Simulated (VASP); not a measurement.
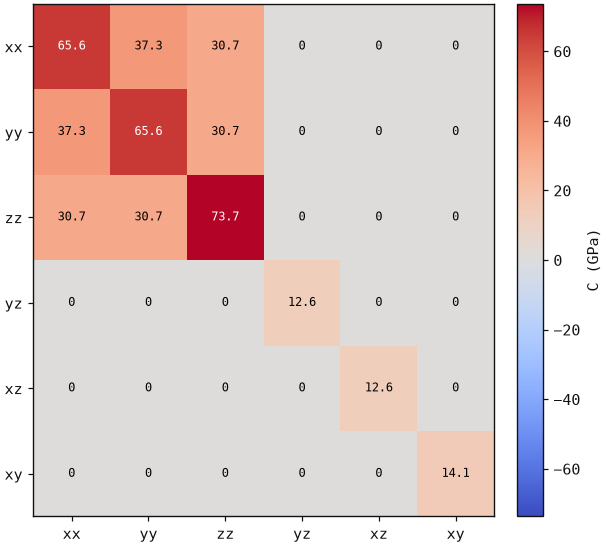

Caption: Stiffness matrix in Voigt order for CdSe, space group P6_3mc (No. 186).

The cell shown is the relaxed one, at which the result was read.

All six eigenvalues of the matrix are positive (the least is 12.6 GPa), so the crystal is mechanically stable. Over all directions E runs from 36 to 55 GPa, a ratio of 1.55. E is 41 GPa along x, 41 GPa along y and 55 GPa along z, and 36 GPa along the body diagonal x + y + z. The Hill averages are K = 45 GPa and G = 15 GPa; K/G = 3.04.

Calculation (VASP 6.6.1): plane-wave DFT, no spin polarisation; elastic constants in Voigt order on the axes of the given cell. Level: PBE.

- k mesh: 5×5×3
- occupations: Gaussian
- smearing width: 0.02 eV
- potentials: VASP PAW PBE potentials, recommended
- wave cutoff: 600 eV
- read at: relaxed cell

Starting cell:
```xyz
4
Lattice="4.3921 0.0000 0.0000 -2.1961 3.8037 0.0000 0.0000 0.0000 7.1619" Properties=species:S:1:pos:R:3 pbc="T T T"
Cd    2.1961    1.2679    3.6139
Cd    0.0000    2.5358    0.0330
Se    2.1961    1.2679    6.3053
Se    0.0000    2.5358    2.7243
```

The PBE elastic-constant run behind this (4 atoms in its input) took 10 min of wall time on one MPI rank of Intel Xeon 6975P-C (Granite Rapids). The command was `mpirun -np 1 vasp_std > vasp.out`. The host was shared, so the time is rough.
